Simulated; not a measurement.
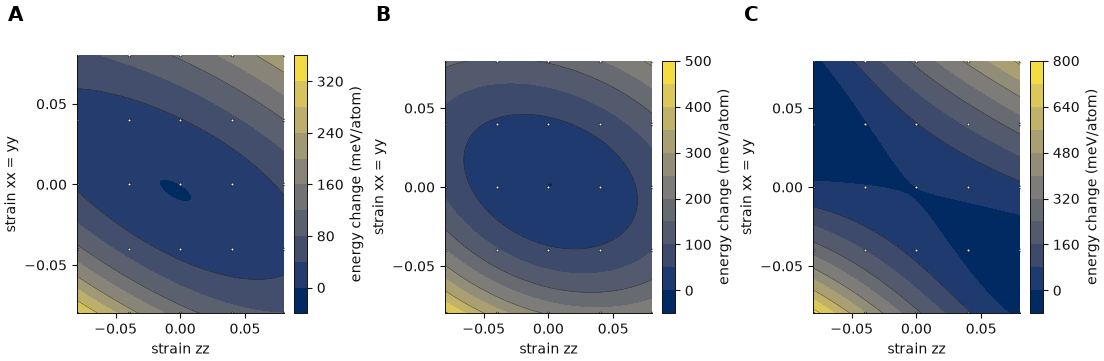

Each panel shows the map of the energy change over strain zz and strain xx = yy for one of these solids: BAs, F-43m (No. 216), 13.6 Å³/atom; Ta, Fm-3m (No. 225), 18.8 Å³/atom; ZnS, F-43m (No. 216), 19.8 Å³/atom.

Calculation: biaxial strain in the xy plane and strain along z of a crystal, fractional coordinates fixed, by plane-wave density functional theory with PAW datasets, free energies less that of the undisturbed cell, pressure positive in compression. Level: r2SCAN, no spin polarisation.

Question: Match the panels to the solids.

Answer: A is ZnS (energy change from 0 meV/atom to 331 meV/atom); B is BAs (energy change from 0 meV/atom to 462 meV/atom); C is Ta (energy change from −77 meV/atom to 764 meV/atom).

For BAs, limits of the calculation: gap closes along the scan on a mesh chosen for the insulator; reference crystal is not relaxed.

For Ta, limits of the calculation: reference crystal is not relaxed.

For ZnS, limits of the calculation: reference crystal is not relaxed.

Time and hardware: 75 of the runs behind this (r2SCAN single point) took 5.2 to 47 s of wall time each (median 19 s), on one thread of various AMD EPYC, Arm Neoverse and Intel Xeon processors. The hosts were shared with other jobs. The program was a development build.
